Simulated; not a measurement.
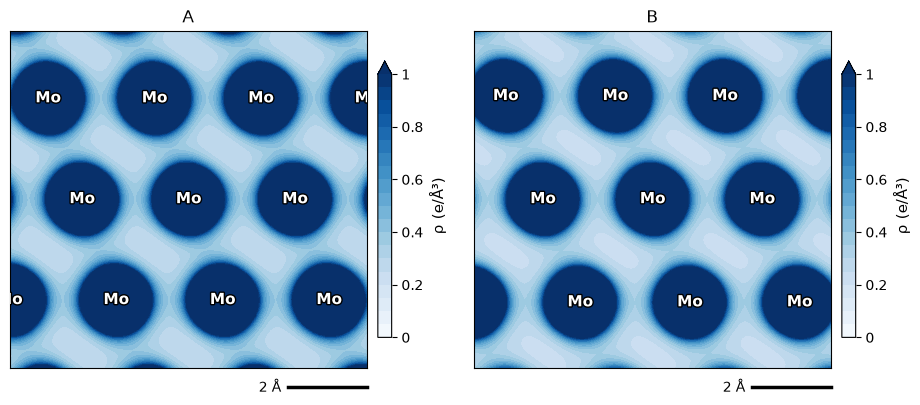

Mo. The valence electron density of two cells that differ in size and shape, on the (010) plane of each (indices in the axes of the calculation cell), at one length scale and on one colour scale: B has 16.5 Å³ an atom and A 15.0.

Space group I4/mmm; computed without spin polarisation.

All numbers below come from an electronic-structure code, DFT PBEsol, scalar-relativistic, plane waves, PAW.

The larger cell:

```yaml
crystal:
  lattice:
    - [-1.59457, 1.59457, 1.61813]
    - [1.59457, -1.59457, 1.61813]
    - [1.59457, 1.59457, -1.61813]
  atoms:
    - { symbol: Mo, position: [0.00000, 0.00000, 0.00000] }
```

The smaller cell: a = 2.694 Å, b = 2.694 Å, c = 2.694 Å, α = 108.66°, β = 108.66°, γ = 111.11°.

Q: What does the compression do to the bonding and the properties?

A: From the larger cell to the smaller, Mo–Mo goes from 2.78 to 2.69 Å, and the density at its midpoint from 0.35 to 0.4 e/Å³; the pressure goes from −17 to 6 GPa.

Run times: of two timed runs behind this (PBEsol single point), the shorter took 10 s of wall time and the longer 11 s, on one thread of Arm Neoverse V1. The hosts were shared with other jobs. The program was a development build.
